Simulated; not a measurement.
## Geometry relaxation, with input and output: Zr7TiO16 (part 1 of 4)

The run: geometry relaxation of Zr7TiO16 (defect cell, 24 atoms in the cell). Method and program: DFT, PBE, plane waves, PAW, Ueff = 1 eV on Zr d, no spin polarisation.

The structure derives from a Materials Project entry.

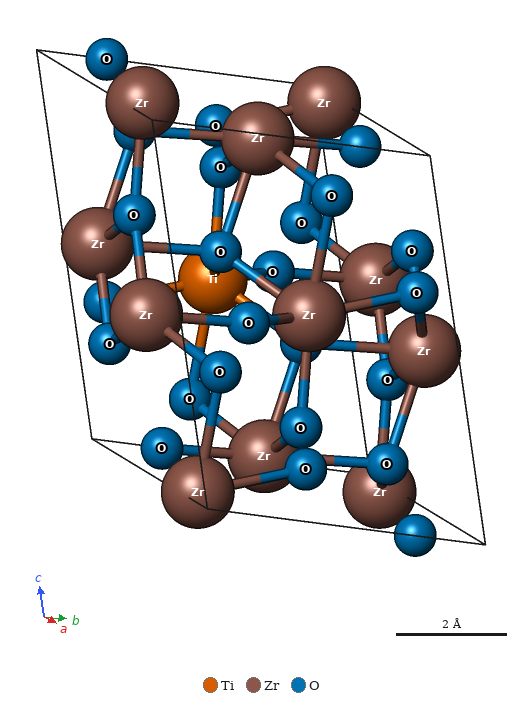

**Figure 1.** The input geometry (ball-and-stick view of the cell of the calculation, seen slightly off an axis).

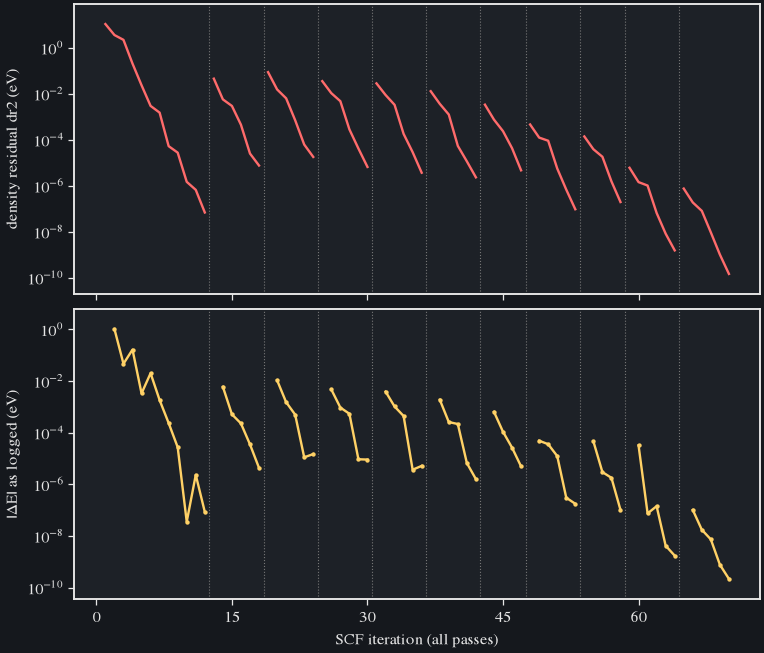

**Figure 2.** Convergence of the self-consistent field: density residual dr2 and size of the energy change against the SCF iteration. The dotted lines part the SCF passes of the relaxation: geometry steps, rejected trials and re-solves on a re-selected basis. The 11 passes take 5 to 12 iterations each, 70 in all.

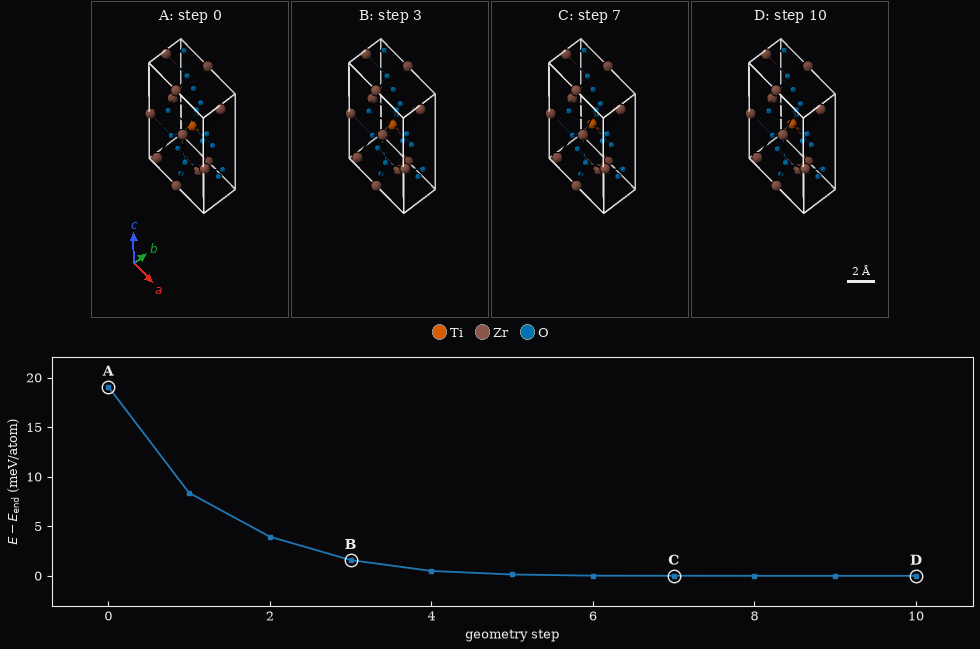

**Figure 3.** Frames of the relaxation (ball-and-stick view of the cell of the calculation (origin shifted), seen slightly off an axis) above the curves, on which the letters mark them (the first geometry is step 0 here and step 1 in the log).

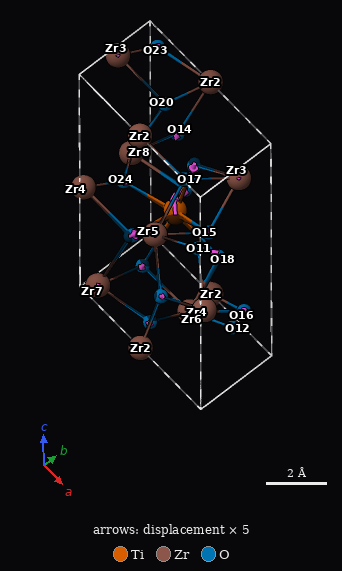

**Figure 4.** Start (faint) and end (solid) with the displacements as pink arrows, magnified 5 times (ball-and-stick view of the cell of the calculation (origin shifted), seen slightly off an axis). Over 10 geometry steps the energy falls by 19.1 meV per atom. The largest force component goes from 1.3 to 0.00034 eV/Å. The atom that moves furthest is Ti1 (0.17 Å). By element the largest moves are Ti 0.17 Å, O 0.12 Å, Zr 0.07 Å. The cell doesn't change. Among the contacts that change: Ti1–O21 2.058 → 1.845 Å, Ti1–O9 2.083 → 1.904 Å, Ti1–O15 2.271 → 2.443 Å, Ti1–O13 2.299 → 2.459 Å. Among the angles that change: Ti1–O15–Zr3 101.8° → 96.7°, Ti1–O21–Zr3 109.5° → 114.5°, Ti1–O18–Zr6 106.7° → 111.2°. (Atoms are counted from 1 in the order of the input.)

The input that produced these results follows, with the program's output.

Input file:
```yaml
crystal:
  lattice:
    - [-4.2974407741, 0.0, -5.2917550941]
    - [5.1895664815, 5.2420801746, -0.011986386]
    - [5.1895664815, -5.2420801746, -0.011986386]
  atoms:
    - { symbol: Ti, position: [0.2100338419, 0.4452362339, 0.4890297915] }
    - { symbol: Zr, position: [0.2100338419, 0.9452362339, 0.9890297915] }
    - { symbol: Zr, position: [0.7100338419, 0.4890297915, 0.9452362339] }
    - { symbol: Zr, position: [0.7100338419, 0.9890297915, 0.4452362339] }
    - { symbol: Zr, position: [0.2899661581, 0.0109702085, 0.5547637661] }
    - { symbol: Zr, position: [0.2899661581, 0.5109702085, 0.0547637661] }
    - { symbol: Zr, position: [0.7899661581, 0.0547637661, 0.0109702085] }
    - { symbol: Zr, position: [0.7899661581, 0.5547637661, 0.5109702085] }
    - { symbol: O, position: [0.1499981753, 0.6943158908, 0.52066632] }
    - { symbol: O, position: [0.1499981753, 0.1943158908, 0.02066632] }
    - { symbol: O, position: [0.6499981753, 0.02066632, 0.6943158908] }
    - { symbol: O, position: [0.6499981753, 0.52066632, 0.1943158908] }
    - { symbol: O, position: [0.9755306553, 0.3906502659, 0.1338962514] }
    - { symbol: O, position: [0.9755306553, 0.8906502659, 0.6338962514] }
    - { symbol: O, position: [0.5244693447, 0.3661037486, 0.6093497341] }
    - { symbol: O, position: [0.5244693447, 0.8661037486, 0.1093497341] }
    - { symbol: O, position: [0.4755306553, 0.1338962514, 0.8906502659] }
    - { symbol: O, position: [0.4755306553, 0.6338962514, 0.3906502659] }
    - { symbol: O, position: [0.0244693447, 0.1093497341, 0.3661037486] }
    - { symbol: O, position: [0.0244693447, 0.6093497341, 0.8661037486] }
    - { symbol: O, position: [0.3500018247, 0.47933368, 0.8056841092] }
    - { symbol: O, position: [0.3500018247, 0.97933368, 0.3056841092] }
    - { symbol: O, position: [0.8500018247, 0.8056841092, 0.97933368] }
    - { symbol: O, position: [0.8500018247, 0.3056841092, 0.47933368] }
  host:
    lattice:
      - [5.1895664815, 0.0, -0.011986386]
      - [0.0, 5.2420801746, 0.0]
      - [-0.8921257074, 0.0, 5.3037414801]
    atoms:
      - { symbol: Zr, position: [0.7242321835, 0.9562064424, 0.7899661581] }
      - { symbol: Zr, position: [0.7242321835, 0.5437935576, 0.2899661581] }
      - { symbol: Zr, position: [0.2757678165, 0.4562064424, 0.7100338419] }
      - { symbol: Zr, position: [0.2757678165, 0.0437935576, 0.2100338419] }
      - { symbol: O, position: [0.0649840355, 0.1736495708, 0.8500018247] }
      - { symbol: O, position: [0.0649840355, 0.3263504292, 0.3500018247] }
      - { symbol: O, position: [0.549015862, 0.2567540145, 0.0244693447] }
      - { symbol: O, position: [0.450984138, 0.7567540145, 0.4755306553] }
      - { symbol: O, position: [0.549015862, 0.2432459855, 0.5244693447] }
      - { symbol: O, position: [0.450984138, 0.7432459855, 0.9755306553] }
      - { symbol: O, position: [0.9350159645, 0.6736495708, 0.6499981753] }
      - { symbol: O, position: [0.9350159645, 0.8263504292, 0.1499981753] }
basis:
  ecutwfc: 420
  xc_grid: 2
kpoints:
  mp_grid: { grid: [2, 2, 2], shift: [0.5, 0.5, 0.5] }
hamiltonian:
  xc: pbe
  hubbard: { sites: [{ species: Zr, l: d, u_eff: 1.0 }], double_counting: amf }
scf:
  occupations: { method: gaussian, width: 0.02 }
output:
  forces: true
  eigenvalues: true
relax:
  adjacent_minimum: "off"
  f_tol: 0.001
  max_steps: 40
  max_displacement: 0.05
```

Launch command:
```bash
dft run input.yaml --threads 8 --pin off --max-ram 16384MiB --backend cpu --events-out ev --progress --plain --runs-dir out
```

Log:
```
Ti: projections on atomic orbitals take those of the free atom [Ne] 3s2 3p6 3d2 4s2, of charge +0.00 (hamiltonian.pseudopotentials.projection_atoms); the dataset's partial waves leave at most 4.1e-7 of an orbital's norm unspanned inside its sphere
Zr: projections on atomic orbitals take those of the free atom [Ar 3d10] 4s2 4p6 4d2 5s2, of charge +0.00 (hamiltonian.pseudopotentials.projection_atoms); the dataset's partial waves leave at most 4.4e-6 of an orbital's norm unspanned inside its sphere
O: projections on atomic orbitals take those of the free atom [He] 2s2 2p4, of charge +0.00 (hamiltonian.pseudopotentials.projection_atoms); the dataset's partial waves leave at most 1.9e-8 of an orbital's norm unspanned inside its sphere
Engine: dft, aarch64-unknown-linux-gnu
Pseudopotentials: kind: paw
Pseudopotential: Ti, paw, valence charge 12, recommended cutoff 420 eV (normal), Ti.paw
Pseudopotential: Zr, paw, valence charge 12, recommended cutoff 420 eV (normal), Zr.paw
Pseudopotential: O, paw, valence charge 6, recommended cutoff 420 eV (normal), O.paw
Functional definition: PBE
  parameter kappa = 0.804
  parameter beta = 0.06672455060314922
  exchange = pbe_x(kappa = kappa, mu = beta*pi^2/3)
  correlation = pbe_c(beta = beta)
Crystal: 24 atoms, lattice volume = 288.455 Å³
Basis set: ecut = 420 eV, 5661 PW (Γ), exchange–correlation on 96×100×100 points (8 copies of the dense FFT grid, shifted against one another)
Bands: 120, of which v1, the nominal top of the filled ones, is band 96 counted from 1 (95 counted from 0)
Symmetry: 1 space group operations
Space group: P1 (ITA 1), of the structure as read, at distance tolerance 6.6e-5 Å
k-points: 4 of 8 (time reversal used)
Non-local potential: Ti, projectors of the file, l = 0: 3, l = 1: 2, l = 2: 3, l = 3: 1
Non-local potential: Zr, projectors of the file, l = 0: 3, l = 1: 2, l = 2: 2, l = 3: 2
Non-local potential: O, projectors of the file, l = 0: 2, l = 1: 2, l = 2: 1
PAW form: soft (Blöchl's): semilocal exchange-correlation on the pseudo side does not see the compensation charge
PAW one-centre angular grid: Ti, 590 points (default); XC on 64 Gauss nodes
PAW one-centre angular grid: Zr, 590 points (default); XC on 64 Gauss nodes
PAW one-centre angular grid: O, 110 points (default); XC on 64 Gauss nodes
Initial density: superposition of atomic densities (chi_scale 0.1, normalization cell, long waves of neutral atoms under a Hubbard term (reshape's long-wave potential 0.04 eV rms, cloud 2.41 Å wide))
Initial wavefunctions: pseudopotential atomic-orbital guess
Functional: x = pbe(κ = 0.804, μ = 0.2195149727645171), c = pbe(β = 0.06672455060314922)
SCF iter   1: F=—  HF=-40907.322644 eV  |F-HF|=—  |Δ(HF+E_count)|=         —  Δρ=5.68e-2  dr2=1.07e1  ethr=3.10e-3  ⟨swp⟩=4.0  Hψ=1708  notcnv=0  defer=15
preconditioner: auto → Resta (q_TF=auto, 2.549 Å⁻¹)  ε∞=4.2  [insulator: Δε(μ)=3.287 eV  Ē_g=15.815 eV  σ=0.020 eV  W_gap=1.00  n_scr=76 (ndim 8)  ℏωp=28.5 eV  f_vac=0.000  D(μ)=0.00/eV (n_scr^D=0)  ε∞_Penn≈4.2]
SCF iter   2: F=—  HF=-40906.288958 eV  |F-HF|=—  |Δ(HF+E_count)|=    1.03e0  Δρ=3.87e-2  dr2=3.57e0  ethr=3.10e-3  ⟨swp⟩=3.0  Hψ=932  notcnv=0  defer=76
SCF iter   3: F=—  HF=-40906.242606 eV  |F-HF|=—  |Δ(HF+E_count)|=   4.64e-2  Δρ=2.39e-2  dr2=2.20e0  ethr=1.86e-3  ⟨swp⟩=3.0  Hψ=1381  notcnv=0  defer=75
SCF iter   4: F=—  HF=-40906.078942 eV  |F-HF|=—  |Δ(HF+E_count)|=   1.64e-1  Δρ=7.86e-3  dr2=2.05e-1  ethr=1.15e-3  ⟨swp⟩=3.0  Hψ=1173  notcnv=0  defer=75
SCF iter   5: F=—  HF=-40906.075637 eV  |F-HF|=—  |Δ(HF+E_count)|=   3.31e-3  Δρ=3.10e-3  dr2=2.34e-2  ethr=1.07e-4  ⟨swp⟩=2.0  Hψ=629  notcnv=0  defer=75
SCF iter   6: F=—  HF=-40906.095631 eV  |F-HF|=—  |Δ(HF+E_count)|=   2.00e-2  Δρ=1.01e-3  dr2=2.96e-3  ethr=1.22e-5  ⟨swp⟩=2.0  Hψ=642  notcnv=0  defer=75
SCF iter   7: F=—  HF=-40906.097451 eV  |F-HF|=—  |Δ(HF+E_count)|=   1.82e-3  Δρ=7.57e-4  dr2=1.51e-3  ethr=1.54e-6  ⟨swp⟩=2.0  Hψ=661  notcnv=0  defer=75
SCF iter   8: F=—  HF=-40906.097686 eV  |F-HF|=—  |Δ(HF+E_count)|=   2.35e-4  Δρ=1.42e-4  dr2=5.27e-5  ethr=7.86e-7  ⟨swp⟩=2.0  Hψ=628  notcnv=0  defer=75
SCF iter   9: F=—  HF=-40906.097713 eV  |F-HF|=—  |Δ(HF+E_count)|=   2.72e-5  Δρ=1.04e-4  dr2=2.75e-5  ethr=2.74e-8  ⟨swp⟩=2.0  Hψ=736  notcnv=0  defer=75
SCF iter  10: F=—  HF=-40906.097713 eV  |F-HF|=—  |Δ(HF+E_count)|=   3.57e-8  Δρ=2.45e-5  dr2=1.48e-6  ethr=1.43e-8  ⟨swp⟩=2.0  Hψ=643  notcnv=0  defer=75
SCF iter  11: F=—  HF=-40906.097715 eV  |F-HF|=—  |Δ(HF+E_count)|=   2.31e-6  Δρ=1.42e-5  dr2=6.63e-7  ethr=7.72e-10  ⟨swp⟩=2.0  Hψ=661  notcnv=0  defer=75
SCF iter  12: F=-40906.097715 eV  HF=-40906.097715 eV  |F-HF|=3.55e-8  |Δ(HF+E_count)|=   8.53e-8  Δρ=5.16e-6  dr2=6.89e-8  ethr=5.21e-11  ⟨swp⟩=12.5  Hψ=2383  notcnv=0
SCF 1 converged in 12 iterations: F = -40906.097715 eV  dr2 = 6.89e-8
  greatest PAW one-centre occupation: 0.999 electrons in one spin orbital (limit 2), on the Ti atom at site 0 (counted from 0), in its partial waves of l = 0
relax step   1: F+E_penalty+E_count = -40906.09771506 eV  Δ(F+E_penalty+E_count) = +0.000e0 eV  max|allowed force component| = 1.334e0 eV/Å  Δτ_max = 0.0000 Å  (12 SCF iters, dr2 threshold 1.00e-7 eV, accepted)
Initial density: handed on by an earlier stage of this run
Initial wavefunctions: those handed on with the density
iter 1 solved again at ethr=2.42e-5 eV; its pass at ethr=3.10e-3 eV (dr2=4.65e-2 eV) is discarded
SCF iter   1: F=—  HF=-40906.361408 eV  |F-HF|=—  |Δ(HF+E_count)|=         —  Δρ=3.28e-3  dr2=4.53e-2  ethr=2.42e-5  ⟨swp⟩=2.0  Hψ=1293  notcnv=0  defer=75
preconditioner: auto → Resta (q_TF=auto, 2.549 Å⁻¹)  ε∞=4.3  [insulator: Δε(μ)=2.487 eV  Ē_g=15.587 eV  σ=0.020 eV  W_gap=1.00  n_scr=76 (ndim 8)  ℏωp=28.5 eV  f_vac=0.033  D(μ)=0.00/eV (n_scr^D=0)  ε∞_Penn≈4.3]
SCF iter   2: F=—  HF=-40906.355431 eV  |F-HF|=—  |Δ(HF+E_count)|=   5.98e-3  Δρ=1.75e-3  dr2=5.69e-3  ethr=2.36e-5  ⟨swp⟩=4.0  Hψ=614  notcnv=0  defer=75
SCF iter   3: F=—  HF=-40906.354919 eV  |F-HF|=—  |Δ(HF+E_count)|=   5.13e-4  Δρ=9.84e-4  dr2=2.95e-3  ethr=2.96e-6  ⟨swp⟩=2.0  Hψ=885  notcnv=0  defer=75
SCF iter   4: F=—  HF=-40906.354692 eV  |F-HF|=—  |Δ(HF+E_count)|=   2.27e-4  Δρ=4.27e-4  dr2=4.49e-4  ethr=1.54e-6  ⟨swp⟩=2.0  Hψ=616  notcnv=0  defer=75
SCF iter   5: F=—  HF=-40906.354657 eV  |F-HF|=—  |Δ(HF+E_count)|=   3.51e-5  Δρ=1.04e-4  dr2=2.51e-5  ethr=5.21e-8  ⟨swp⟩=9.2  Hψ=2252  notcnv=0
SCF iter   6: F=-40906.354660 eV  HF=-40906.354661 eV  |F-HF|=1.51e-6  |Δ(HF+E_count)|=   4.31e-6  Δρ=5.47e-5  dr2=7.56e-6  ethr=1.31e-8  ⟨swp⟩=4.0  Hψ=1528  notcnv=0
SCF 2 converged in 6 iterations: F = -40906.354660 eV  dr2 = 7.56e-6
relax step   2: F+E_penalty+E_count = -40906.35465970 eV  Δ(F+E_penalty+E_count) = -2.569e-1 eV  max|allowed force component| = 7.036e-1 eV/Å  Δτ_max = 0.0489 Å  (6 SCF iters, dr2 threshold 1.00e-4 eV, accepted)
SCF iter   1: F=—  HF=-40906.473447 eV  |F-HF|=—  |Δ(HF+E_count)|=         —  Δρ=4.98e-3  dr2=8.69e-2  ethr=4.04e-4  ⟨swp⟩=4.0  Hψ=936  notcnv=0  defer=75
preconditioner: auto → Resta (q_TF=auto, 2.549 Å⁻¹)  ε∞=4.3  [insulator: Δε(μ)=2.756 eV  Ē_g=15.634 eV  σ=0.020 eV  W_gap=1.00  n_scr=76 (ndim 8)  ℏωp=28.5 eV  f_vac=0.033  D(μ)=0.00/eV (n_scr^D=0)  ε∞_Penn≈4.3]
SCF iter   2: F=—  HF=-40906.462704 eV  |F-HF|=—  |Δ(HF+E_count)|=   1.07e-2  Δρ=2.79e-3  dr2=1.54e-2  ethr=4.53e-5  ⟨swp⟩=3.0  Hψ=948  notcnv=0  defer=72
SCF iter   3: F=—  HF=-40906.461195 eV  |F-HF|=—  |Δ(HF+E_count)|=   1.51e-3  Δρ=1.55e-3  dr2=6.33e-3  ethr=8.04e-6  ⟨swp⟩=2.8  Hψ=823  notcnv=0  defer=72
SCF iter   4: F=—  HF=-40906.460697 eV  |F-HF|=—  |Δ(HF+E_count)|=   4.98e-4  Δρ=5.40e-4  dr2=7.05e-4  ethr=3.30e-6  ⟨swp⟩=2.0  Hψ=663  notcnv=0  defer=72
SCF iter   5: F=—  HF=-40906.460686 eV  |F-HF|=—  |Δ(HF+E_count)|=   1.11e-5  Δρ=1.58e-4  dr2=6.19e-5  ethr=3.67e-7  ⟨swp⟩=2.0  Hψ=760  notcnv=0  defer=72
SCF iter   6: F=-40906.460694 eV  HF=-40906.460701 eV  |F-HF|=6.97e-6  |Δ(HF+E_count)|=   1.48e-5  Δρ=8.33e-5  dr2=1.79e-5  ethr=1.61e-8  ⟨swp⟩=11.2  Hψ=2123  notcnv=0
SCF 3 converged in 6 iterations: F = -40906.460694 eV  dr2 = 1.79e-5
relax step   3: F+E_penalty+E_count = -40906.46069391 eV  Δ(F+E_penalty+E_count) = -1.060e-1 eV  max|allowed force component| = 5.123e-1 eV/Å  Δτ_max = 0.0487 Å  (6 SCF iters, dr2 threshold 3.09e-5 eV, accepted)
SCF iter   1: F=—  HF=-40906.523519 eV  |F-HF|=—  |Δ(HF+E_count)|=         —  Δρ=3.82e-3  dr2=3.53e-2  ethr=2.52e-4  ⟨swp⟩=3.0  Hψ=984  notcnv=0  defer=72
preconditioner: auto → Resta (q_TF=auto, 2.549 Å⁻¹)  ε∞=4.3  [insulator: Δε(μ)=2.932 eV  Ē_g=15.668 eV  σ=0.020 eV  W_gap=1.00  n_scr=76 (ndim 8)  ℏωp=28.5 eV  f_vac=0.033  D(μ)=0.00/eV (n_scr^D=0)  ε∞_Penn≈4.3]
SCF iter   2: F=—  HF=-40906.518822 eV  |F-HF|=—  |Δ(HF+E_count)|=   4.70e-3  Δρ=2.21e-3  dr2=1.06e-2  ethr=1.84e-5  ⟨swp⟩=2.0  Hψ=927  notcnv=0  defer=73
SCF iter   3: F=—  HF=-40906.517885 eV  |F-HF|=—  |Δ(HF+E_count)|=   9.36e-4  Δρ=1.31e-3  dr2=4.74e-3  ethr=5.51e-6  ⟨swp⟩=2.0  Hψ=782  notcnv=0  defer=73
SCF iter   4: F=—  HF=-40906.517347 eV  |F-HF|=—  |Δ(HF+E_count)|=   5.39e-4  Δρ=3.41e-4  dr2=2.83e-4  ethr=2.47e-6  ⟨swp⟩=2.0  Hψ=811  notcnv=0  defer=73
SCF iter   5: F=—  HF=-40906.517337 eV  |F-HF|=—  |Δ(HF+E_count)|=   9.32e-6  Δρ=1.42e-4  dr2=4.15e-5  ethr=3.80e-8  ⟨swp⟩=9.2  Hψ=2260  notcnv=0
SCF iter   6: F=-40906.517345 eV  HF=-40906.517346 eV  |F-HF|=1.00e-6  |Δ(HF+E_count)|=   9.06e-6  Δρ=5.13e-5  dr2=6.58e-6  ethr=2.16e-8  ⟨swp⟩=4.2  Hψ=1529  notcnv=0
SCF 4 converged in 6 iterations: F = -40906.517345 eV  dr2 = 6.58e-6
relax step   4: F+E_penalty+E_count = -40906.51734528 eV  Δ(F+E_penalty+E_count) = -5.665e-2 eV  max|allowed force component| = 2.354e-1 eV/Å  Δτ_max = 0.0500 Å  (6 SCF iters, dr2 threshold 7.29e-5 eV, accepted)
SCF iter   1: F=—  HF=-40906.549058 eV  |F-HF|=—  |Δ(HF+E_count)|=         —  Δρ=3.21e-3  dr2=2.82e-2  ethr=1.12e-4  ⟨swp⟩=3.0  Hψ=976  notcnv=0  defer=76
preconditioner: auto → Resta (q_TF=auto, 2.549 Å⁻¹)  ε∞=4.3  [insulator: Δε(μ)=2.986 eV  Ē_g=15.692 eV  σ=0.020 eV  W_gap=1.00  n_scr=76 (ndim 8)  ℏωp=28.5 eV  f_vac=0.033  D(μ)=0.00/eV (n_scr^D=0)  ε∞_Penn≈4.3]
SCF iter   2: F=—  HF=-40906.545145 eV  |F-HF|=—  |Δ(HF+E_count)|=   3.91e-3  Δρ=1.90e-3  dr2=8.87e-3  ethr=1.47e-5  ⟨swp⟩=2.0  Hψ=924  notcnv=0  defer=76
SCF iter   3: F=—  HF=-40906.544116 eV  |F-HF|=—  |Δ(HF+E_count)|=   1.03e-3  Δρ=1.09e-3  dr2=3.30e-3  ethr=4.62e-6  ⟨swp⟩=2.2  Hψ=777  notcnv=0  defer=76
SCF iter   4: F=—  HF=-40906.543675 eV  |F-HF|=—  |Δ(HF+E_count)|=   4.41e-4  Δρ=2.69e-4  dr2=1.80e-4  ethr=1.72e-6  ⟨swp⟩=2.0  Hψ=804  notcnv=0  defer=76
SCF iter   5: F=—  HF=-40906.543671 eV  |F-HF|=—  |Δ(HF+E_count)|=   3.67e-6  Δρ=1.15e-4  dr2=2.89e-5  ethr=9.35e-8  ⟨swp⟩=2.0  Hψ=660  notcnv=0  defer=76
SCF iter   6: F=-40906.543676 eV  HF=-40906.543676 eV  |F-HF|=1.46e-7  |Δ(HF+E_count)|=   5.17e-6  Δρ=3.86e-5  dr2=3.69e-6  ethr=6.09e-9  ⟨swp⟩=11.0  Hψ=2119  notcnv=0
SCF 5 converged in 6 iterations: F = -40906.543676 eV  dr2 = 3.69e-6
relax step   5: F+E_penalty+E_count = -40906.54367612 eV  Δ(F+E_penalty+E_count) = -2.633e-2 eV  max|allowed force component| = 1.848e-1 eV/Å  Δτ_max = 0.0496 Å  (6 SCF iters, dr2 threshold 1.17e-5 eV, accepted)
```

Time and hardware: the run behind this (24 atoms in its input) took 32 s on 8 threads of Arm Neoverse V2, with a peak memory of 0.91 GiB. The machine was shared, so the time is rough. The program was a development build.
